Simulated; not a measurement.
A periodic structure is given below.

```
Ho As
1.0
     5.76900    0.00000    0.00000
     0.00000    5.76900    0.00000
     0.00000    0.00000    5.76900
Ho As
4 4
Cartesian
  2.8845 0.0000 0.0000
  2.8845 2.8845 2.8845
  0.0000 0.0000 2.8845
  0.0000 2.8845 0.0000
  0.0000 0.0000 0.0000
  0.0000 2.8845 2.8845
  2.8845 0.0000 2.8845
  2.8845 2.8845 0.0000
```

Question: What crystal do these data define?

Answer: Formula: HoAs. It belongs to space group Fm-3m (No. 225) and has a face-centred cubic lattice. The structure is of the kind named rock salt (NaCl type). The cell has 8 atoms, namely 4 Ho, 4 As. The Ho atoms are each bonded to six As in an octahedral arrangement at 2.88 Å. Each As atom has six Ho in an octahedral arrangement at 2.88 Å around it. The bonds build a three-dimensional framework.

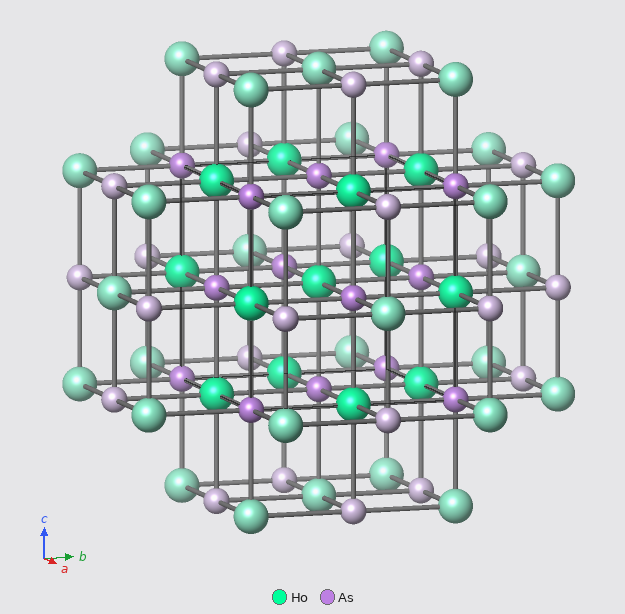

An orthographic ball-and-stick view of the structure, slightly off an axis. The frame is the conventional unit cell; atoms at its boundary are shown with their periodic copies. Every bond is drawn to its end, so some atoms lie outside the box, in fainter colours. Colours: holmium green, arsenic purple.

Origin of the cell: a structure as deposited in the Crystallography Open Database. Earlier steps of the study, as a rule a relaxation of our own, may have changed the cell and positions, so they can lie some per cent off the listed ones. The program was used for an electronic-structure calculation on it.

Time and hardware: the run behind this (2 atoms in its input) needed 2.6 s of wall time on 2 threads of AMD EPYC 9R45 (Zen 5), with a peak memory of 0.43 GiB. Command: `dft run input.yaml --threads 2 --pin off --max-ram 5120MiB --backend cpu --events-out ev --progress --plain --runs-dir out`. The host was shared, so the time is rough. The program was a development build.
